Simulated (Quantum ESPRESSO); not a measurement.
# TiAs (P6_3/mmc) in Quantum ESPRESSO: single point with PBE

Aim: the single point of TiAs with PBE.

Everything below comes from runs of Quantum ESPRESSO 7.5. Logs are shortened: lines on timing, memory, paths and dates and some standing lists are left out, and cuts for length are marked.

### 1 The crystal as given

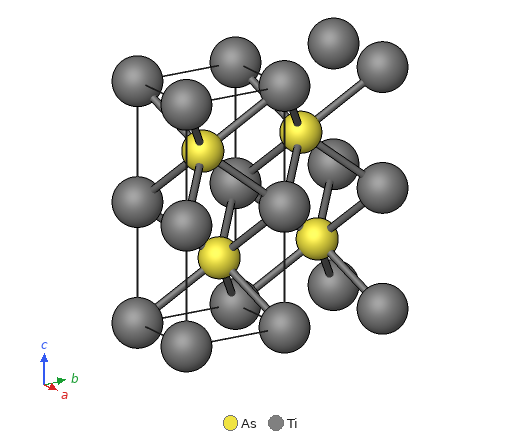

The structure, seen slightly off an axis (arsenic yellow, titanium grey).

The cell is a database's computed one.

### 2 Single point, PBE

The input, run.py:

```python
import numpy as np
from ase.calculators.espresso import Espresso, EspressoProfile
from ase import Atoms

atoms = Atoms(['As', 'As', 'Ti', 'Ti'],
              cell=[[3.6801875022, 0.0, 0.0], [-1.8400937511, 3.1871358676, 0.0], [0.0, 0.0, 6.02366704]],
              scaled_positions=[[0.3333333333, 0.6666666667, 0.25], [0.6666666667, 0.3333333333, 0.75], [0.0, 0.0, 0.0], [0.0, 0.0, 0.5]],
              pbc=True)

input_data = {
    'control': {'calculation': 'scf', 'prefix': 'pwscf', 'outdir': './tmp', 'tprnfor': True, 'tstress': True, 'disk_io': 'nowf'},
    'system': {'ecutwfc': 55.0, 'ecutrho': 440.0, 'nbnd': 25, 'occupations': 'smearing', 'smearing': 'fd', 'degauss': 0.00367493},
    'electrons': {'conv_thr': 8e-10, 'electron_maxstep': 120, 'mixing_beta': 0.5},
}
pseudopotentials = {'As': 'As.pbe-n-rrkjus_psl.0.2.UPF', 'Ti': 'ti_pbe_v1.4.uspp.F.UPF'}
profile = EspressoProfile(command='pw.x', pseudo_dir='pseudo')
dft = Espresso(profile=profile, input_data=input_data, pseudopotentials=pseudopotentials, kpts=(8, 8, 5), koffset=(0, 0, 0))
atoms.calc = dft

print(f'energy {atoms.get_potential_energy():.8f} eV')
print('forces (eV/A)')
print(np.round(atoms.get_forces(), 6))
print('stress (eV/A^3, Voigt)')
print(np.round(atoms.get_stress(), 8))
print(f'Fermi level {dft.get_fermi_level():.4f} eV')
```

Potentials or basis: SSSP 1.3 efficiency PBE.

Launch:

```
OMP_NUM_THREADS=1 python run.py
```

What it wrote:

```text
energy -3743.86334778 eV
forces (eV/A)
[[ 0.  0.  0.]
 [ 0.  0.  0.]
 [ 0. -0.  0.]
 [ 0.  0.  0.]]
stress (eV/A^3, Voigt)
[-0.00440807 -0.00440807 -0.01561786 -0.         -0.          0.        ]
Fermi level 11.4457 eV
```

espresso.pwi:

```text
&CONTROL
   calculation      = 'scf'
   tstress          = .true.
   tprnfor          = .true.
   outdir           = './tmp'
   prefix           = 'pwscf'
   disk_io          = 'nowf'
   pseudo_dir       = 'pseudo'
/
&SYSTEM
   nbnd             = 25
   ecutwfc          = 55.0
   ecutrho          = 440.0
   occupations      = 'smearing'
   degauss          = 0.00367493
   smearing         = 'fd'
   ntyp             = 2
   nat              = 4
   ibrav            = 0
/
&ELECTRONS
   electron_maxstep = 120
   conv_thr         = 8e-10
   mixing_beta      = 0.5
/
&IONS
/
&CELL
/
&FCP
/
&RISM
/
ATOMIC_SPECIES
As 74.921595 As.pbe-n-rrkjus_psl.0.2.UPF
Ti 47.867 ti_pbe_v1.4.uspp.F.UPF

K_POINTS automatic
8 8 5  0 0 0

CELL_PARAMETERS angstrom
3.68018750220000 0.00000000000000 0.00000000000000
-1.84009375110000 3.18713586760000 0.00000000000000
0.00000000000000 0.00000000000000 6.02366704000000

ATOMIC_POSITIONS angstrom
As -0.0000000002 2.1247572452 1.5059167600  
As 1.8400937513 1.0623786224 4.5177502800  
Ti 0.0000000000 0.0000000000 0.0000000000  
Ti 0.0000000000 0.0000000000 3.0118335200
```

espresso.pwo:

```text
This program is part of the open-source Quantum ESPRESSO suite
     for quantum simulation of materials; please cite
         "P. Giannozzi et al., J. Phys.:Condens. Matter 21 395502 (2009);
         "P. Giannozzi et al., J. Phys.:Condens. Matter 29 465901 (2017);
         "P. Giannozzi et al., J. Chem. Phys. 152 154105 (2020);
     in publications or presentations arising from this work. More details at

Warning: card &CELL ignored
Warning: card &FCP ignored
Warning: card &RISM ignored

     Message from routine setup:
     using ibrav=0 with symmetry is DISCOURAGED, use correct ibrav instead

     G-vector sticks info
     --------------------
     sticks:   dense  smooth     PW     G-vecs:    dense   smooth      PW
     Sum        1483     745    211                74375    26285    4163

     Using Slab Decomposition

     bravais-lattice index     =            0
     lattice parameter (alat)  =       6.9545  a.u.
     unit-cell volume          =     476.7910 (a.u.)^3
     number of atoms/cell      =            4
     number of atomic types    =            2
     number of electrons       =        34.00
     number of Kohn-Sham states=           25
     kinetic-energy cutoff     =      55.0000  Ry
     charge density cutoff     =     440.0000  Ry
     scf convergence threshold =      8.0E-10
     mixing beta               =       0.5000
     number of iterations used =            8  plain     mixing
     Exchange-correlation=  SLA  PW   PBX  PBC
                           (   1   4   3   4   0   0   0)

     celldm(1)=   6.954546  celldm(2)=   0.000000  celldm(3)=   0.000000
     celldm(4)=   0.000000  celldm(5)=   0.000000  celldm(6)=   0.000000

     crystal axes: (cart. coord. in units of alat)
               a(1) = (   1.000000   0.000000   0.000000 )
               a(2) = (  -0.500000   0.866025   0.000000 )
               a(3) = (   0.000000   0.000000   1.636783 )

     reciprocal axes: (cart. coord. in units 2 pi/alat)
               b(1) = (  1.000000  0.577350 -0.000000 )
               b(2) = (  0.000000  1.154701  0.000000 )
               b(3) = (  0.000000 -0.000000  0.610955 )

     PseudoPot. # 1 for As read from file:
     As.pbe-n-rrkjus_psl.0.2.UPF
     Pseudo is Ultrasoft + core correction, Zval =  5.0
     Generated using "atomic" code by A. Dal Corso  v.5.0.99 svn rev. 10869
     Using radial grid of 1209 points,  4 beta functions with:
                l(1) =   0
                l(2) =   0
                l(3) =   1
                l(4) =   1
     Q(r) pseudized with 0 coefficients

     PseudoPot. # 2 for Ti read from file:
     ti_pbe_v1.4.uspp.F.UPF
     Pseudo is Ultrasoft + core correction, Zval = 12.0
     Generated by new atomic code, or converted to UPF format
     Using radial grid of  851 points,  6 beta functions with:
                l(1) =   0
                l(2) =   0
                l(3) =   1
                l(4) =   1
                l(5) =   2
                l(6) =   2
     Q(r) pseudized with  6 coefficients,  rinner =    1.000   1.000   1.000
                                                       1.000   1.000

     atomic species   valence    mass     pseudopotential
     As                5.00    74.92159     As( 1.00)
     Ti               12.00    47.86700     Ti( 1.00)

     24 Sym. Ops., with inversion, found (12 have fractional translation)

   Cartesian axes

     site n.     atom                  positions (alat units)
         1        As     tau(   1) = (  -0.0000000   0.5773503   0.4091957  )
         2        As     tau(   2) = (   0.5000000   0.2886751   1.2275870  )
         3        Ti     tau(   3) = (   0.0000000   0.0000000   0.0000000  )
         4        Ti     tau(   4) = (   0.0000000   0.0000000   0.8183913  )

     number of k points=    30  Fermi-Dirac smearing, width (Ry)=  0.0037
                       cart. coord. in units 2pi/alat
        k(    1) = (   0.0000000   0.0000000   0.0000000), wk =   0.0062500
        k(    2) = (   0.0000000   0.0000000   0.1221909), wk =   0.0125000
        k(    3) = (   0.0000000   0.0000000   0.2443819), wk =   0.0125000
        k(    4) = (   0.0000000   0.1443376   0.0000000), wk =   0.0375000
        k(    5) = (   0.0000000   0.1443376   0.1221909), wk =   0.0750000
        k(    6) = (   0.0000000   0.1443376   0.2443819), wk =   0.0750000
[... 22 lines left out ...]
        k(   29) = (   0.2500000   0.5773503   0.1221909), wk =   0.0750000
        k(   30) = (   0.2500000   0.5773503   0.2443819), wk =   0.0750000

     Dense  grid:    74375 G-vectors     FFT dimensions: (  48,  48,  80)

     Smooth grid:    26285 G-vectors     FFT dimensions: (  36,  36,  54)

     Initial potential from superposition of free atoms

     starting charge      31.9994, renormalised to      34.0000

     negative rho (up, down):  2.472E-03 0.000E+00
     Starting wfcs are   28 randomized atomic wfcs

     Self-consistent Calculation

     iteration #  1     ecut=    55.00 Ry     beta= 0.50
     Davidson diagonalization with overlap
     ethr =  1.00E-02,  avg # of iterations =  3.1

     negative rho (up, down):  2.956E-03 0.000E+00

     total energy              =    -274.87572973 Ry
     estimated scf accuracy    <       0.74481263 Ry

     iteration #  2     ecut=    55.00 Ry     beta= 0.50
     Davidson diagonalization with overlap
     ethr =  2.19E-03,  avg # of iterations =  4.1

     negative rho (up, down):  1.390E-03 0.000E+00

     total energy              =    -274.97112146 Ry
     estimated scf accuracy    <       1.01993935 Ry
[... 46 lines left out ...]
     iteration #  8     ecut=    55.00 Ry     beta= 0.50
     Davidson diagonalization with overlap
     ethr =  1.78E-09,  avg # of iterations =  2.8

     negative rho (up, down):  9.054E-04 0.000E+00

     total energy              =    -275.16890477 Ry
     estimated scf accuracy    <       0.00000002 Ry

     iteration #  9     ecut=    55.00 Ry     beta= 0.50
     Davidson diagonalization with overlap
     ethr =  4.52E-11,  avg # of iterations =  3.9

     negative rho (up, down):  9.054E-04 0.000E+00

     End of self-consistent calculation

          k = 0.0000 0.0000 0.0000 (  3309 PWs)   bands (ev):

   -45.9070 -45.8791 -22.2210 -22.2210 -22.1934 -22.1904 -22.1904 -21.9139
    -1.3695   0.7284   5.4593   8.5639   8.5639  10.0797  11.2248  11.2248
    11.3635  11.3635  12.2084  12.2498  12.2498  12.9706  12.9706  14.5209
    15.6911

          k = 0.0000 0.0000 0.1222 (  3297 PWs)   bands (ev):

   -45.9044 -45.8818 -22.2181 -22.2181 -22.1933 -22.1933 -22.1672 -21.9411
    -1.2283   0.4172   5.9817   8.7064   8.7064   9.8070  10.6741  10.6741
    11.3320  11.3320  11.9387  12.3871  12.3871  13.4746  13.4746  13.8750
    16.4545

          k = 0.0000 0.0000 0.2444 (  3261 PWs)   bands (ev):

   -45.8974 -45.8888 -22.2105 -22.2105 -22.2010 -22.2010 -22.0981 -22.0118
    -0.8233  -0.2204   7.2244   8.6975   9.1269   9.1269   9.8023   9.8023
    11.6314  11.6314  12.0455  12.0455  12.1125  12.8905  14.6205  14.6205
    15.7058
[... 52 lines left out ...]
   -45.9005 -45.8781 -22.2728 -22.2406 -22.2309 -22.2043 -22.1537 -21.9344
     0.1424   0.7456   6.3313   6.9857   8.2354   8.6922   8.9051   9.7983
    10.2565  11.9048  12.2738  12.6270  12.8476  13.3043  13.5531  14.3548
    15.5561

          k = 0.0000 0.4330 0.2444 (  3298 PWs)   bands (ev):

   -45.8936 -45.8850 -22.2629 -22.2506 -22.2227 -22.2126 -22.0866 -22.0029
     0.3268   0.5578   6.3410   6.5781   8.7599   8.9815   9.0181   9.3942
    10.7681  11.3900  12.3286  12.4793  12.9987  13.2331  14.0607  14.6320
    14.9852

          k = 0.0000-0.5774 0.0000 (  3290 PWs)   bands (ev):

   -45.9024 -45.8749 -22.2861 -22.2446 -22.2362 -22.2030 -22.1767 -21.9070
     0.5802   0.6853   5.7484   7.7384   7.9225   8.3941   8.5247   9.9016
    10.0032  12.0233  12.4753  12.5269  12.7535  12.9951  13.4120  14.3562
    15.6464

          k = 0.0000-0.5774 0.1222 (  3290 PWs)   bands (ev):

   -45.8998 -45.8775 -22.2821 -22.2486 -22.2331 -22.2062 -22.1514 -21.9332
     0.5998   0.6844   5.7779   6.9891   8.4981   8.5856   8.6267   9.7859
    10.1496  11.8940  12.5554  12.6587  12.7986  13.0994  13.3180  14.5225
    15.3939

          k = 0.0000-0.5774 0.2444 (  3296 PWs)   bands (ev):

   -45.8929 -45.8844 -22.2718 -22.2590 -22.2248 -22.2145 -22.0847 -22.0014
     0.6414   0.6734   5.9338   6.3275   8.7475   8.8932   8.9168   9.3420
    10.7659  11.4551  12.6291  12.7078  12.9217  13.1043  13.7407  14.7484
    15.0059

          k = 0.1250 0.2165 0.0000 (  3278 PWs)   bands (ev):

   -45.9052 -45.8774 -22.2459 -22.2282 -22.2111 -22.1963 -22.1868 -21.9112
    -0.8112   0.7894   6.1618   8.0404   8.5137   8.9282   9.7209   9.7989
    10.5326  11.7904  12.4552  12.5122  12.8970  12.9779  14.3712  14.5833
    15.2013

          k = 0.1250 0.2165 0.1222 (  3287 PWs)   bands (ev):

   -45.9026 -45.8801 -22.2426 -22.2251 -22.2145 -22.1994 -22.1609 -21.9380
    -0.6924   0.5831   6.4257   8.2513   8.4215   8.8196   9.5462   9.7219
    10.9293  11.6023  12.1426  12.4194  12.8729  13.6551  14.0643  14.0994
    15.0481
[... 80 lines left out ...]
   -45.8993 -45.8771 -22.2704 -22.2531 -22.2384 -22.2235 -22.1498 -21.9324
     0.7735   0.7882   6.3614   6.9676   7.3755   8.4021   8.4870   8.8445
    11.5884  11.9967  12.2261  12.6036  12.9103  13.0354  13.3248  14.1566
    15.0084

          k = 0.2500 0.5774 0.2444 (  3288 PWs)   bands (ev):

   -45.8924 -45.8839 -22.2605 -22.2485 -22.2438 -22.2326 -22.0833 -22.0003
     0.7859   0.7917   6.5056   6.6935   7.6032   8.1442   8.7397   8.7507
    11.5725  11.6963  12.3293  12.6943  12.8673  13.1110  13.3251  13.7398
    15.7940

     the Fermi energy is    11.4457 ev

!    total energy              =    -275.16890477 Ry
     estimated scf accuracy    <          3.8E-10 Ry
     smearing contrib. (-TS)   =      -0.00260656 Ry
     internal energy E=F+TS    =    -275.16629821 Ry

     The total energy is F=E-TS. E is the sum of the following terms:
     one-electron contribution =    -101.15438039 Ry
     hartree contribution      =      62.86783343 Ry
     xc contribution           =     -54.75664343 Ry
     ewald contribution        =    -182.12310782 Ry

     convergence has been achieved in   9 iterations

     negative rho (up, down):  9.054E-04 0.000E+00

     Forces acting on atoms (cartesian axes, Ry/au):

     atom    1 type  1   force =     0.00000000    0.00000000    0.00000000
     atom    2 type  1   force =     0.00000000    0.00000000    0.00000000
     atom    3 type  2   force =     0.00000000   -0.00000000    0.00000000
     atom    4 type  2   force =     0.00000000    0.00000000    0.00000000

     Total force =     0.000000     Total SCF correction =     0.000000

     Computing stress (Cartesian axis) and pressure

     negative rho (up, down):  9.054E-04 0.000E+00
          total   stress  (Ry/bohr**3)                   (kbar)     P=       13.05
   0.00004801  -0.00000000   0.00000000            7.06       -0.00        0.00
  -0.00000000   0.00004801   0.00000000           -0.00        7.06        0.00
  -0.00000000  -0.00000000   0.00017010           -0.00       -0.00       25.02

=------------------------------------------------------------------------------=
   JOB DONE.
=------------------------------------------------------------------------------=
```

Wall time 52 s (1 thread of Arm Neoverse V1, shared host); peak memory 0.33 GiB.

What came out:

```
Free energy            : -3743.8637 eV
Pressure               : 1.3 GPa
Band gap on the k mesh : none (metal or under the smearing width)
```

Stress tensor (GPa, compression positive):
```
0.71 0.00 0.00
0.00 0.71 0.00
0.00 0.00 2.50
```

Levels at points of the mesh, in eV from the Fermi level:
```tsv
k point	band 14	band 15	band 16	band 17	band 18	band 19	band 20	band 21
(0.00, 0.00, 0.00)	-1.37	-0.22	-0.22	-0.08	-0.08	0.76	0.80	0.80
(0.00, -0.50, 0.00)	-3.05	-2.92	-1.54	-1.44	0.58	1.03	1.08	1.31
```

### 3 The reference run

An earlier run on the cell as given: functional PBE; potentials or basis SSSP 1.3 efficiency PBE; cutoff 748 eV; density cutoff 5987 eV; k mesh 8 × 8 × 5; occupations fermi-dirac, width 0.05 eV; no spin polarisation.

* Pressure: 1.3 GPa
* Band gap on the k mesh: none (metal or under the smearing width)
